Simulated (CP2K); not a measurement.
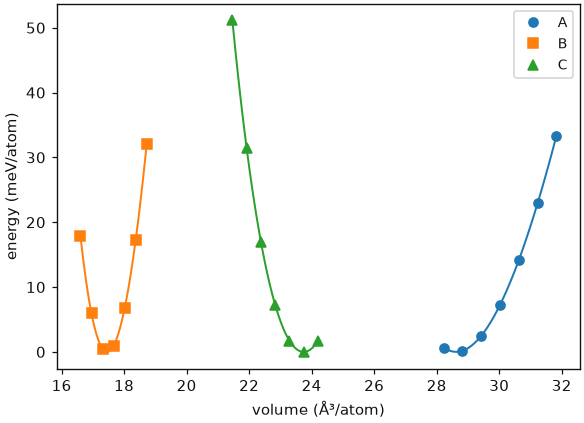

Plotted: energy against volume, with one curve for each compound, for Ge, TiAs and Tl (all in space group P6_3/mmc (No. 194)). The labels are replaced by letters.

Computed with CP2K 2026.2: DFT in Gaussian orbitals with a plane-wave density, no spin polarisation; energies at scaled volumes of the given cell, shape and fractions fixed, counted from the fit's minimum, third-order Birch-Murnaghan fit. Level: PBEsol.

```tsv
setting	value
occupations	Fermi–Dirac
smearing width	0.05 eV
potentials	GTH PBE with UZH TZVP basis
density cutoff	6123 eV
```

Which letter stands for which compound?

A: Tl; B: TiAs; C: Ge.

Note: spin-orbit coupling left out, heavy elements (Tl); the atomic fractions, and in a volume scan the shape, are frozen while scaling, which makes layered, chain and framework solids too stiff.

Timing: 3 timed runs behind this (PBEsol equation of state; inputs of 4 atoms) needed 46 s to 6.7 min of wall time each, on 3 to 4 threads of Arm Neoverse V1 or Arm Neoverse V2. The hosts were shared, so the times are rough.
